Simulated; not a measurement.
Read the following structure.

```yaml
crystal:
  lattice:
    - [5.36938, 0.00000, 0.00000]
    - [-2.68469, 4.65002, 0.00000]
    - [0.00000, 0.00000, 5.01085]
  atoms:
    - { symbol: Ta, position: [0.66744, 0.66744, 0.75186] }
    - { symbol: Ta, position: [0.00000, 0.33256, 0.75186] }
    - { symbol: Ta, position: [0.33256, 0.00000, 0.75186] }
    - { symbol: Ta, position: [0.33256, 0.33256, 0.24814] }
    - { symbol: Ta, position: [0.00000, 0.66744, 0.24814] }
    - { symbol: Ta, position: [0.66744, 0.00000, 0.24814] }
    - { symbol: N, position: [0.66667, 0.33333, 0.50000] }
    - { symbol: N, position: [0.33333, 0.66667, 0.50000] }
    - { symbol: N, position: [0.00000, 0.00000, 0.00000] }
```

Q: Characterise the structure given above.

A: Formula: Ta2N. It is primitive hexagonal, space group P-31m (No. 162). It has 9 atoms to the cell (6 Ta, 3 N). The numbers of neighbours within bonding distance are Ta 15 and N 6.

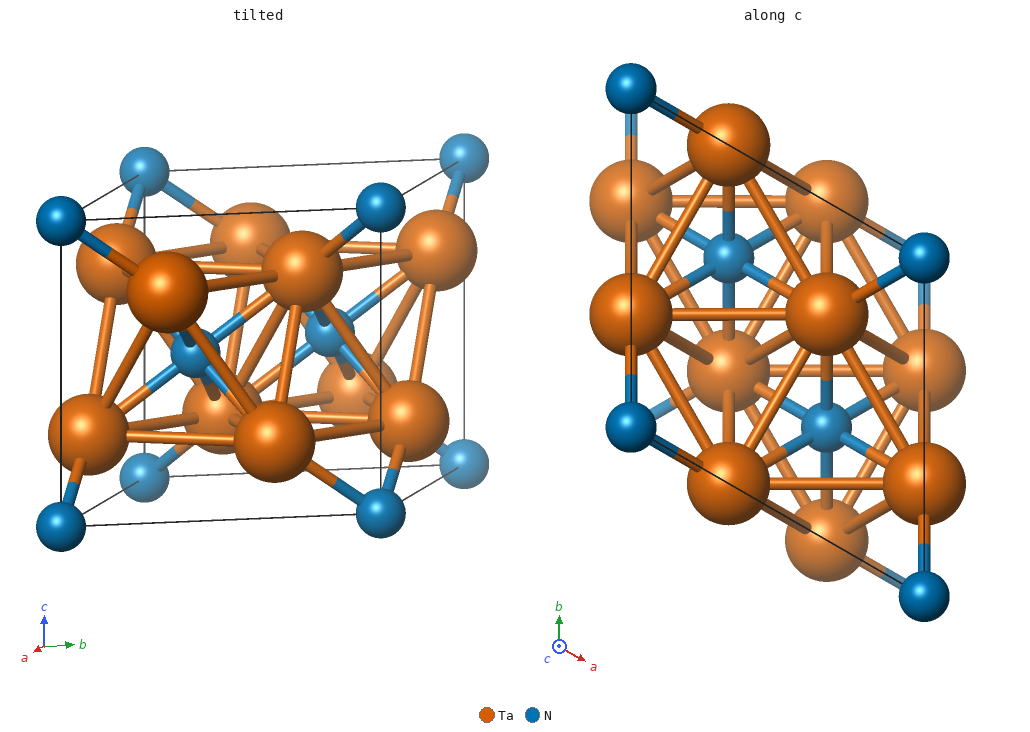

The figure gives a ball-and-stick picture of the atoms, viewed slightly off an axis and along the c axis. One conventional unit cell is framed, with atoms on its boundary repeated.

The structure was taken from a structure listed in the Materials Project. Later steps of the study changed the cell or its atoms. The atoms were relaxed in a fixed cell with DFT PBEsol, scalar-relativistic, plane waves, PAW.

At this level of theory the cell isn't at rest (stretched, at -16 GPa), so its distances can differ from those at equilibrium, the more so the softer the solid.

The PBEsol relaxation behind this (9 atoms in its input) took 36 s of wall time on 2 threads of Intel Xeon 6975P-C (Granite Rapids), with a peak memory of 0.89 GiB. The command was `dft run input.yaml --threads 2 --pin off --max-ram 5120MiB --backend cpu --events-out ev --progress --plain --runs-dir out`. The host was shared, and the program was a development build.
